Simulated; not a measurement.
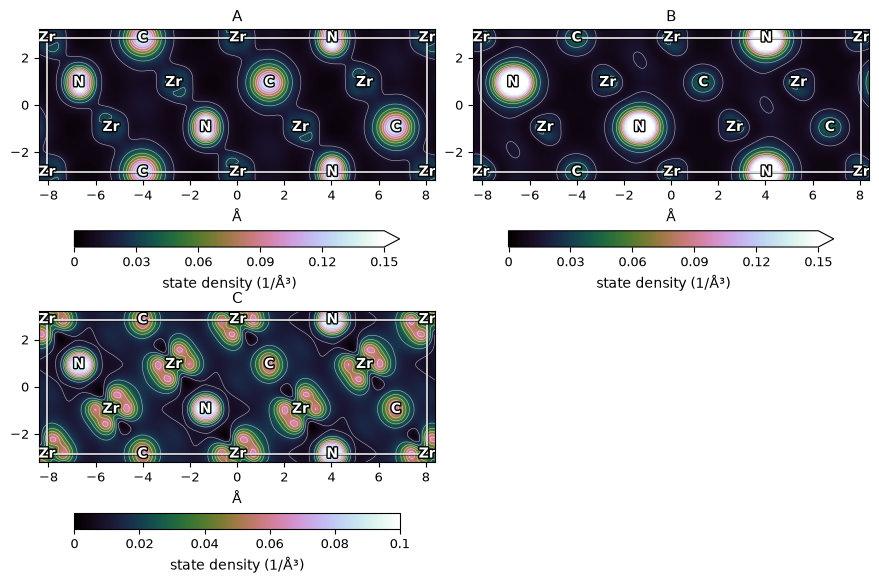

Zr$_{2}$CN: densities of the states in three energy windows, on the (110) plane of the conventional cell.

Space group R-3m. The cell comes from a database of computed structures, not from a measurement.

Theory: DFT PBE, scalar-relativistic, plane waves, PAW.

Core electrons are frozen (PAW), so the fields are smoothed inside the atomic spheres.

Q: The windows, about the Fermi level, are −6.7 to −4.4 eV, −4.4 to −2.2 eV and −0.25 to +0.25 eV. Which panel shows which?

A: Panel A: −4.4 to −2.2 eV, the middle third of the occupied valence band, mainly Zr 4d (40 %), C 2p (30 %) and N 2p (25 %).
Panel B: −6.7 to −4.4 eV, the lower third of the occupied valence band, mainly N 2p (50 %), Zr 4d (30 %) and C 2p (10 %).
Panel C: −0.25 to +0.25 eV, the states at the Fermi level, mainly Zr 4d (70 %), N 2p (15 %) and C 2p (10 %).
The characters are Löwdin shares on a minimal set of atomic orbitals.

Run time: 37 s on 1 thread of Arm Neoverse N1, on a shared host, peak memory 0.59 GiB.
